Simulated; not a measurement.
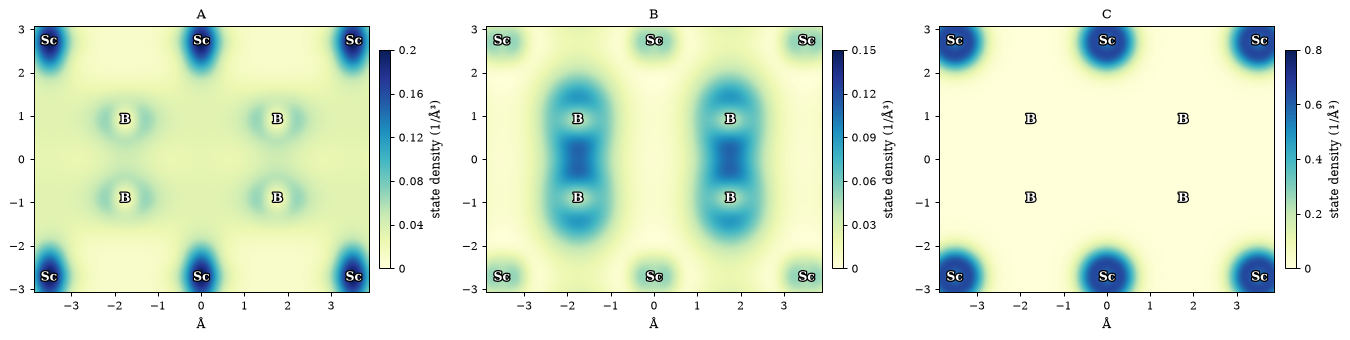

ScB$_{2}$: densities of the states in three energy windows, on the (110) plane of the conventional cell.

Space group P6/mmm; the calculation finds a residual pressure of about −10 GPa at this fixed cell.

Computed with DFT LDA, scalar-relativistic, plane waves, PAW.

In a PAW calculation such maps are meaningful between the atoms, not at the nuclei.

Match the panels to the energy ranges (zero at the Fermi level): −27.0 to −26.4 eV, −11.4 to −7.6 eV and −1.2 to 0.0 eV.

Answer. Panel A: −1.2 to 0.0 eV, the filled states just under the Fermi level, mainly Sc 3d (50 %) and B 2p (45 %).
Panel B: −11.4 to −7.6 eV, the lower third of the occupied valence band, mainly B 2s (50 %), B 2p (25 %) and Sc 3d (10 %).
Panel C: −27.0 to −26.4 eV, a separate group of bands (semicore or deep states), mainly Sc 3p (over 95 %).
The characters are Löwdin shares on a minimal set of atomic orbitals. At the bottom of an sp band the diffuse p orbitals of such a set take a share of s-like charge between the atoms, so the p share there is overstated.

Run time: 4.9 s on 1 thread of Arm Neoverse N1 (shared host), peak memory 0.32 GiB.
